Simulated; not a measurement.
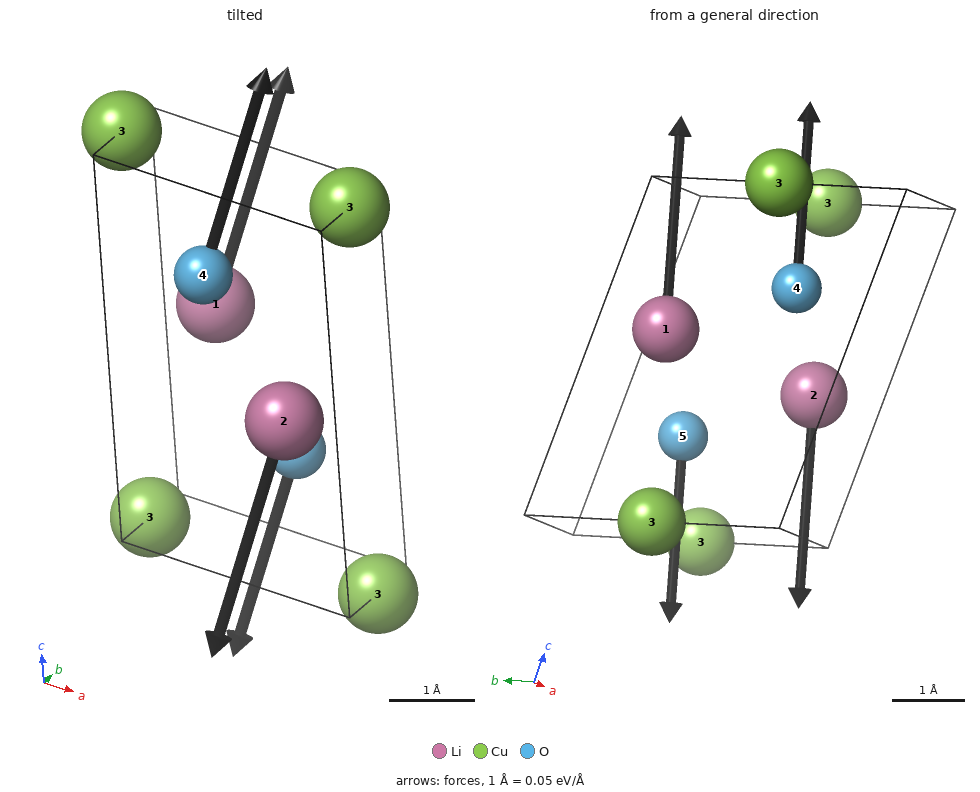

A spheres-only rendering, viewed slightly off an axis and from a general direction. The lines enclose the cell (the run's own, in a reduced setting); boundary atoms appear with their images. The arrows are the computed forces on the atoms.

System: Li$_{2}$CuO$_{2}$. The numbers come from an electronic-structure code, DFT, PAW plane waves, r2SCAN, using plane waves up to 500 eV, k-points about 0.35 Å⁻¹ apart, Fermi-Dirac smearing of 0.1 eV, no spin polarisation.

**Would an optimiser stop at this geometry?**

No. The atoms still feel forces of up to about 0.13 eV/Å, above a usual threshold of 0.01 to 0.03 eV/Å.

Provenance: a structure as deposited in the Crystallography Open Database, scaled to 101.5 % of the listed volume; not relaxed. It went into a calculation with the program.

Time and hardware: the run behind this (5 atoms in its input) took 69 s (wall time) on one thread (processor not recorded). The program was a development build.
